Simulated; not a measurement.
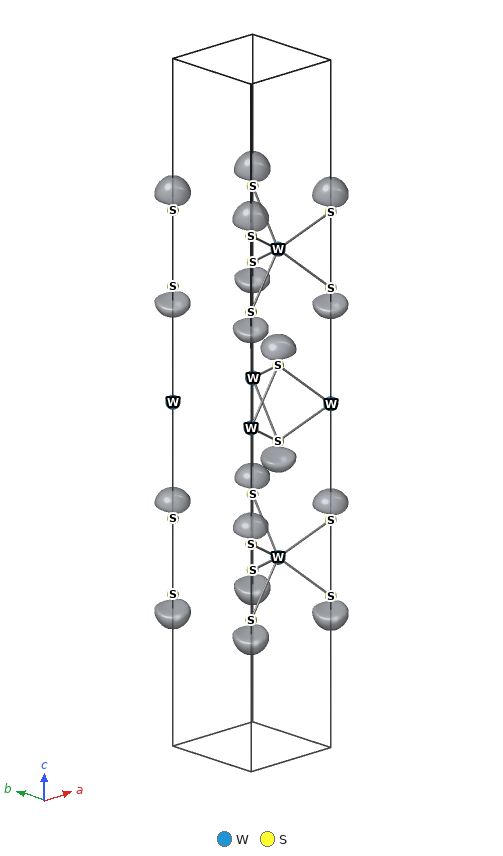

*WS₂. Isosurface of the ELF at 0.9 (grey), seen at an oblique angle. Core shells and regions of very low density are left out. Sticks mark near contacts.*

Space group P-6m2 (the run itself found P3m1); a cell that goes back to a database of computed crystals (as listed there, or changed since), not necessarily the ambient phase.

Computed with Kohn-Sham DFT of a periodic cell, PBEsol, built-in PAW.

```xyz
9
Lattice="3.1460 0.0000 0.0000 -1.5730 2.7245 0.0000 0.0000 0.0000 28.3646" Properties=species:S:1:pos:R:3 pbc="T T T"
W     1.5730    0.9082    7.8258
W     1.5730    0.9082   20.5388
W     0.0000    0.0000   14.1840
S     1.5730    0.9082   12.6163
S     0.0000    0.0000    6.2595
S     0.0000    0.0000   18.9711
S     1.5730    0.9082   15.7514
S     0.0000    0.0000    9.3935
S     0.0000    0.0000   22.1051
```

> Identify the bonds, lone pairs and shells in this picture.

The ELF exceeds this value in six lobes on S, pointing away from the bonds (lone pairs), counted in one cell of 9 atoms. Any copies at cell faces, edges or corners count once. Profiles from the grid: W–S (2.40 Å): the ELF peaks at about 0.85 in the valence shell of S, 0.8 Å from its nucleus, and is about 0.50 at the midpoint.

> Metal or insulator at this level of theory?

It is gapped, with a Kohn–Sham gap of 1.4 eV on the k-point mesh (the band edges may lie off the mesh, which would make the gap smaller).

The PBEsol cell relaxation behind this (9 atoms in its input) took 23 s (wall time) on 4 threads of Arm Neoverse V2, with a peak memory of 0.66 GiB. Command: `dft run input.yaml --threads 4 --pin off --max-ram 11264MiB --backend cpu --events-out ev --progress --plain --runs-dir out`. The host was shared with other jobs. The program was a development build.
